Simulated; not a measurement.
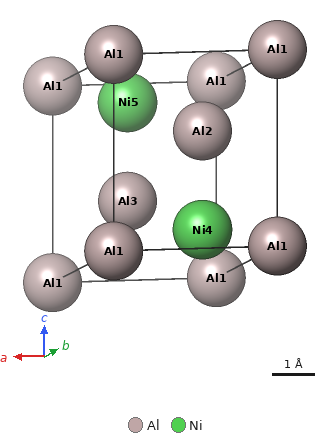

*The structure (spheres-only view of the cell of the calculation, seen at an oblique angle; atoms are numbered from 1 in the order of the input).*

## Al₃Ni₂: band-structure calculation

- system: Al₃Ni₂ (P-3m1, 5 atoms in the cell)
- method: DFT PBEsol, scalar-relativistic, plane waves, PAW, no spin polarisation

The structure derives from a Materials Project entry. Figures and captions count atoms from 1; the log counts them from 0 in places.

Log
```
scf.n_extra_bands = 12 over 23 filled bands (N_el = 45.0): the run solves 35 bands
Engine: dft, aarch64-unknown-linux-gnu
Pseudopotentials: kind: paw
Pseudopotential: Al, paw, valence charge 3, recommended cutoff 420 eV (normal), Al.paw
Pseudopotential: Ni, paw, valence charge 18, recommended cutoff 420 eV (normal), Ni.paw
Functional definition: PBEsol
  exchange = pbesol_x
  correlation = pbesol_c
Crystal: 5 atoms, lattice volume = 67.440 Å³
Basis set: ecut = 420 eV, 1325 PW (Γ), exchange–correlation on 54×54×72 points (8 copies of the dense FFT grid, shifted against one another)
Bands: 35, of which v1, the nominal top of the filled ones, is band 23 counted from 1 (22 counted from 0)
Symmetry: 12 space group operations
Space group: P-3m1 (ITA 164), of the structure as read, at distance tolerance 4.1e-5 Å
k-points: 131 of 1152
Non-local potential: Al, projectors of the file, l = 0: 2, l = 1: 2, l = 2: 1
Non-local potential: Ni, projectors of the file, l = 0: 3, l = 1: 2, l = 2: 3, l = 3: 1
PAW form: soft (Blöchl's): semilocal exchange-correlation on the pseudo side does not see the compensation charge
PAW frozen core: Al, regenerated for the run's functional, and the local potential with it (the file was generated under x = pbe(κ = 0.804, μ = 0.2195149727645171), c = pbe(β = 0.06672455060314922))
PAW frozen core: Ni, regenerated for the run's functional, and the local potential with it (the file was generated under x = pbe(κ = 0.804, μ = 0.2195149727645171), c = pbe(β = 0.06672455060314922))
PAW one-centre angular grid: Al, 110 points (default); XC on 64 Gauss nodes
PAW one-centre angular grid: Ni, 590 points (default); XC on 64 Gauss nodes
Initial density: superposition of atomic densities (neutral atoms: chi_scale 0, normalization atom), corrected by the library's trained network
Initial wavefunctions: pseudopotential atomic-orbital guess
Functional: x = pbesol(κ = 0.804, μ = 0.12345679012345678), c = pbesol(β = 0.046)
SCF iter   1: F=—  HF=-13186.712240 eV  |F-HF|=—  |Δ(HF+E_count)|=         —  Δρ=1.37e-2  dr2=7.18e-2  ethr=1.77e-3  ⟨swp⟩=6.2  Hψ=21288  notcnv=0  defer=215
preconditioner: auto → Kerker (q_TF=auto, 2.550 Å⁻¹)  [metal: Δε(μ)=0.005 eV  Ē_g=9.894 eV  σ=0.100 eV  W_gap=0.03  n_scr=20 (ndim 8)  ℏωp=24.3 eV  f_vac=0.000  D(μ)=1.28/eV (n_scr^D=8)]
SCF iter   2: F=—  HF=-13186.701390 eV  |F-HF|=—  |Δ(HF+E_count)|=   1.09e-2  Δρ=3.92e-3  dr2=6.85e-3  ethr=1.60e-4  ⟨swp⟩=2.0  Hψ=6352  notcnv=0  defer=421
SCF iter   3: F=—  HF=-13186.700413 eV  |F-HF|=—  |Δ(HF+E_count)|=   9.77e-4  Δρ=7.27e-4  dr2=4.84e-4  ethr=1.52e-5  ⟨swp⟩=1.9  Hψ=5254  notcnv=0  defer=421
SCF iter   4: F=—  HF=-13186.700280 eV  |F-HF|=—  |Δ(HF+E_count)|=   1.33e-4  Δρ=1.31e-4  dr2=2.45e-5  ethr=1.08e-6  ⟨swp⟩=2.0  Hψ=5465  notcnv=0  defer=421
SCF iter   5: F=—  HF=-13186.700215 eV  |F-HF|=—  |Δ(HF+E_count)|=   6.42e-5  Δρ=1.13e-4  dr2=5.98e-6  ethr=5.45e-8  ⟨swp⟩=2.0  Hψ=6151  notcnv=0  defer=421
SCF iter   6: F=—  HF=-13186.700215 eV  |F-HF|=—  |Δ(HF+E_count)|=   7.35e-7  Δρ=2.62e-5  dr2=3.14e-7  ethr=1.33e-8  ⟨swp⟩=2.0  Hψ=5037  notcnv=0  defer=421
SCF iter   7: F=-13186.700215 eV  HF=-13186.700215 eV  |F-HF|=1.06e-8  |Δ(HF+E_count)|=   3.93e-9  Δρ=4.70e-6  dr2=2.13e-8  ethr=2.22e-10  ⟨swp⟩=12.7  Hψ=33685  notcnv=0
SCF 1 converged in 7 iterations: F = -13186.700215 eV  dr2 = 2.13e-8
  greatest PAW one-centre occupation: 1.001 electrons in one spin orbital (limit 2), on the Ni atom at site 4 (counted from 0), in its partial waves of l = 1
NSCF: frozen V_eff on 129 k-points
NSCF: frozen V_eff on 394 k-points
SCF converged after 7 iterations
Free energy (F): -13186.700215 eV
Harris-Foulkes:  -13186.700215 eV  (|F-HF|=1.06e-8)
Internal energy: -13186.693691 eV  (E = F + TS)
E sigma→0 (E₀):  -13186.696953 eV
Entropy (-TS):   -0.006524 eV (-1.305 meV/atom)
Fermi energy:    11.286781 eV
--- Per-component energies (eV) ---
  E_band       = -761.053738
  E_kinetic    = 645.429469
  E_local      = -10237.779898  (includes V_loc(G=0)·N_el)
  E_nonlocal   = 1301.727033
  E_hartree    = 4450.830884
  E_xc         = -291.392236
  E_vxc        = -311.696902  (∫ρ·V_xc dr)
  E_paw        = -4555.452996  (= ΣΔE_a)
  E_vpaw       = -1060.404626  (= ΣTr[D̂ρ^β])
  E_aug_tail   = 0.001032  (compensation charges beyond the density's cutoff)
  E_ewald      = -4500.508973
  E_core_change = 0.451995  (= ΣΔE_core)
  E_smearing   = -0.006524  (= −TS)
  E_closure    = -0.000000  (closes the sum)
  Σ components = -13186.700215   (vs F -13186.700215, Δ=0.00e0)
--- Forces (eV/Å), atoms counted from 1 ---
  atom   1  Al    -0.00000000     0.00000000     0.00000000
  atom   2  Al    -0.00000000    -0.00000000     0.00036671
  atom   3  Al     0.00000000     0.00000000    -0.00036671
  atom   4  Ni     0.00000000     0.00000000    -0.00109931
  atom   5  Ni    -0.00000000    -0.00000000     0.00109931
  max |Σ_I F_I| component: 1.39e-17 eV/Å
--- Stress (GPa, compression-positive) ---
       -0.008854      -0.000000       0.000000
       -0.000000      -0.008854      -0.000000
        0.000000      -0.000000       0.006437
  P = ⅓ Tr σ = -0.0038 GPa (-0.038 kbar)
--- Band table (eV; the first three rows and the last of 131) ---
  k-point 0: bands = ["-91.7902", "-91.7849", "-52.3698", "-52.3550", "-52.3361", "-52.3361", "-52.3144", "-52.3144", "0.7032", "6.0488", "6.4390", "7.7009", "7.7009", "8.2787", "8.2787", "9.1757", "9.1757", "9.5470", "9.6193", "9.6193", "9.9995", "12.5479", "12.5479", "14.4511", "14.4511", "15.6457", "16.0028", "18.2049", "18.2049", "18.2063", "18.5016", "18.5016", "19.6062", "19.6062", "20.2238"]
  k-point 1: bands = ["-91.7902", "-91.7849", "-52.3698", "-52.3551", "-52.3361", "-52.3361", "-52.3144", "-52.3144", "0.7991", "5.2275", "7.0137", "7.6870", "7.6870", "8.2646", "8.2646", "9.2039", "9.2039", "9.3907", "9.6270", "9.6270", "10.5888", "12.6516", "12.6516", "14.4885", "14.4885", "15.6592", "16.0204", "17.4178", "17.4178", "17.9300", "17.9300", "18.0429", "19.6205", "20.4433", "20.4433"]
  k-point 2: bands = ["-91.7902", "-91.7849", "-52.3698", "-52.3552", "-52.3361", "-52.3361", "-52.3144", "-52.3144", "1.0814", "4.1983", "7.4322", "7.6553", "7.6553", "8.2304", "8.2304", "9.2848", "9.2848", "9.2950", "9.6295", "9.6295", "11.8305", "12.9595", "12.9595", "14.5815", "14.5815", "15.6673", "16.1085", "16.3937", "16.3937", "17.0284", "17.0284", "17.6446", "18.5777", "21.8659", "21.8822"]
  k-point 130: bands = ["-91.7876", "-91.7876", "-52.3661", "-52.3661", "-52.3395", "-52.3218", "-52.3218", "-52.3114", "5.4578", "5.6513", "5.6513", "6.0843", "6.0843", "6.8744", "8.5955", "8.5955", "8.6832", "9.3335", "9.4703", "9.4703", "9.6462", "9.9199", "9.9199", "11.1660", "17.1881", "18.0400", "18.0400", "19.2331", "19.2331", "19.8014", "19.8014", "19.9556", "19.9782", "20.1799", "20.1799"]
--- Löwdin populations: 5 sites ---
  site symbol       q [e]
     0     Al      3.2046
     1     Al      3.1705
     2     Al      3.1705
     3     Ni     17.5363
     4     Ni     17.5363
  spilling = 0.008482 (of n_electrons = 45.000000)
--- Bader charges: 5 sites ---
  site symbol  charge [e]  shift [e]
     0     Al      1.7066     0.0015
     1     Al      1.5686     0.0013
     2     Al      1.5686     0.0013
     3     Ni     -2.4219     0.0020
     4     Ni     -2.4219     0.0020
  estimated error of the sums over rays = 7.1e-4 e
```

File bader_charges.tsv
```
# site	symbol	x_ang	y_ang	z_ang	partial_charge_e	electrons	volume_ang3	relative_density_drop	shared_charge_e	partial_wave_shift_e
# quadrature_error_electrons = 7.1e-4
0	Al	0.0000	0.0000	0.0000	1.70658	11.29342	7.22	-	1.70658	0.00145
1	Al	0.0000	2.3112	3.1479	1.56864	11.43136	8.41	-	1.56864	0.00126
2	Al	2.0016	1.1556	1.7116	1.56864	11.43136	8.41	-	1.56864	0.00126
3	Ni	0.0000	2.3112	0.7074	-2.42191	30.42191	21.70	-	-2.42191	0.00199
4	Ni	2.0016	1.1556	4.1521	-2.42194	30.42194	21.70	-	-2.42194	0.00199
```

File populations.tsv
```
# site	symbol	l	j	q
# orbitals = lowdin
# n_electrons = 45.000000
# spilling = 0.008482
0	Al	0_3S	-	0.940676
0	Al	1_3P	-	2.263948
1	Al	0_3S	-	0.880530
1	Al	1_3P	-	2.289994
2	Al	0_3S	-	0.880530
2	Al	1_3P	-	2.289994
3	Ni	0_3S	-	1.979209
3	Ni	0_4S	-	0.560260
3	Ni	1_3P	-	5.993141
3	Ni	2_3D	-	9.003714
4	Ni	0_3S	-	1.979209
4	Ni	0_4S	-	0.560260
4	Ni	1_3P	-	5.993141
4	Ni	2_3D	-	9.003714
```

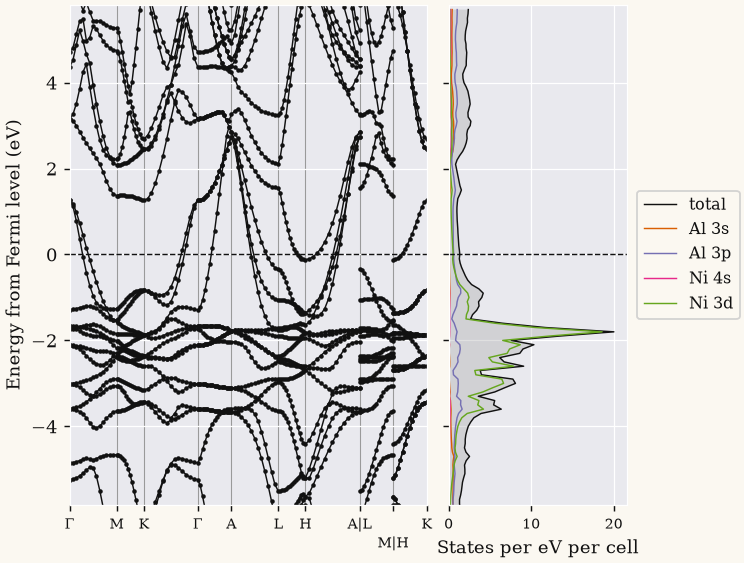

*Band structure along Γ–M–K–Γ–A–L–H–A|L–M|H–K and density of states (projected on Löwdin-orthogonalised atomic shells), with energies from the Fermi level.*

Bands cross the Fermi level: a metal at this level of theory.

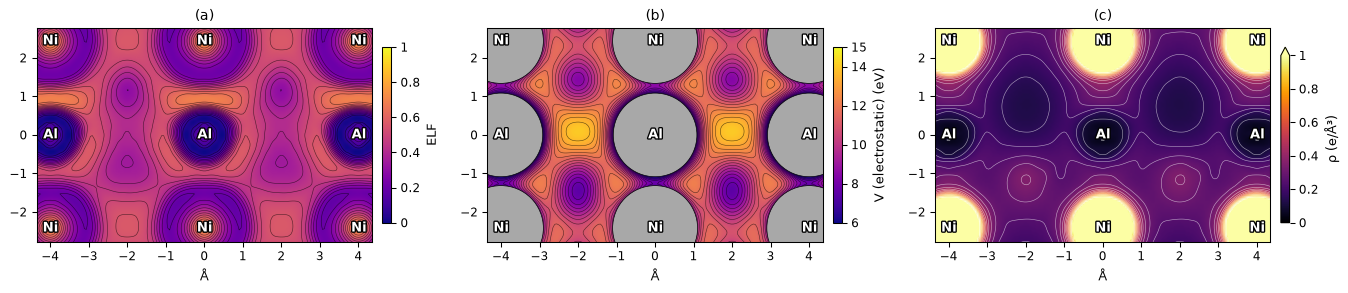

*(a) electron localisation function; (b) electrostatic potential (local pseudopotential plus Hartree) felt by an electron; (c) valence charge density (pseudo) on the (010) plane of the conventional cell. Grey discs, where drawn, cover atomic cores.*

Atoms in the plane: Al and Ni. Al–Ni (2.42 Å): ρ at the midpoint is about 0.34 e/Å³; the ELF is about 0.40 at the midpoint (no localised pair between them). Away from the nuclei the density in this plane falls to 0.12 e/Å³ at its lowest. The strong features right at Ni lie inside the PAW spheres (semicore, d or f shells) and say nothing about bonding. Outside the cores the potential energy rises away from the atoms and is highest about 1.6 Å from the nearest atoms; outside the discs it spans about 8 eV, and its zero is arbitrary. The fields are those of the smooth PAW valence density.

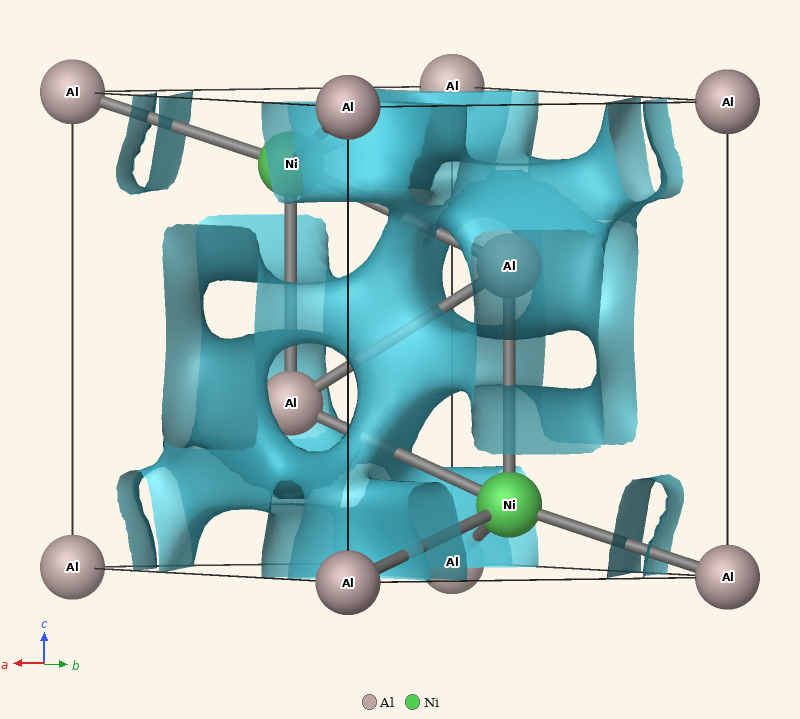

*Isosurface of the ELF at 0.5 (cyan), seen at an oblique angle. Core shells and regions of very low density are left out. Sticks mark near contacts. The outline is the cell set on symmetry axes.*

Values along some short contacts: Al–Ni (2.42 Å): the ELF is about 0.40 at the midpoint; no localised pair between them. Ni–Ni (2.71 Å): the ELF is about 0.30 at the midpoint (no shared electron pair).

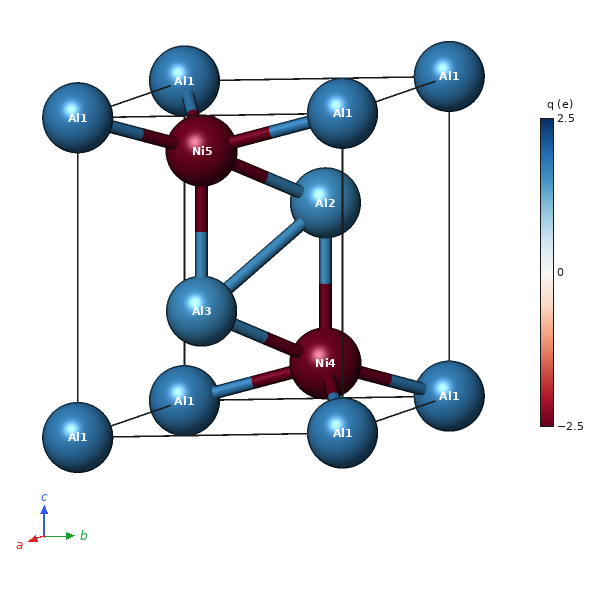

*Bader charges, as the colour of each atom (ball-and-stick view of the cell of the calculation, seen slightly off an axis; atoms are numbered from 1 in the order of the input).*

By element: Al +1.57 to +1.71 and Ni −2.42 e.

The run was set up as follows.

The input
```yaml
crystal:
  lattice:
    - [4.0031396383, 0.0, 0.0]
    - [-2.0015698192, 3.4668206217, 0.0]
    - [0.0, 0.0, 4.8594646093]
  atoms:
    - { symbol: Al, position: [0.0, 0.0, 0.0] }
    - { symbol: Al, position: [0.3333333333, 0.6666666667, 0.6477829058] }
    - { symbol: Al, position: [0.6666666667, 0.3333333333, 0.3522170942] }
    - { symbol: Ni, position: [0.3333333333, 0.6666666667, 0.1455709071] }
    - { symbol: Ni, position: [0.6666666667, 0.3333333333, 0.8544290929] }
basis:
  ecutwfc: 420
kpoints:
  mp_grid: { grid: [12, 12, 8] }
  band_path:
    path:
      - [[0.0, 0.0, 0.0], [0.5, 0.0, 0.0], [0.33333333, 0.33333333, 0.0], [0.0, 0.0, 0.0], [0.0, 0.0, 0.5], [0.5, 0.0, 0.5], [0.33333333, 0.33333333, 0.5], [0.0, 0.0, 0.5]]
      - [[0.5, 0.0, 0.5], [0.5, 0.0, 0.0]]
      - [[0.33333333, 0.33333333, 0.5], [0.33333333, 0.33333333, 0.0]]
    npoints: 14
hamiltonian:
  xc: pbesol
scf:
  occupations: { method: gaussian, width: 0.1 }
  n_extra_bands: 12
output:
  forces: true
  stress: true
  eigenvalues: true
  populations: true
  dos: { projected: true, de: 0.02, nscf_kmesh: { grid: [18, 18, 12] } }
  bader: true
  write_density: true
  write_potential: true
  elf: true
  volumetric_format: npy
```

Launch command:
```bash
dft run input.yaml --threads 1 --pin off --max-ram 2560MiB --backend cpu --events-out ev --progress --plain --runs-dir out
```

Results in brief

- outcome: converged
- space group (tolerance 0.01 Å): P-3m1 (164)
- electrons treated: 45
- free energy: −13186.7002 eV
- Fermi energy: 11.287 eV
- gap on the k-point mesh: none (metallic)
- pressure: 0.00 GPa
- largest force (length of the vector): 0.001 eV/Å
- hardware: 1 thread of Arm Neoverse V2, 128 GiB of memory available, shared host
- wall time: 1.9 min
- peak memory: 0.72 GiB

Remarks

The run has no spin polarisation, so a magnetic state may lie lower.
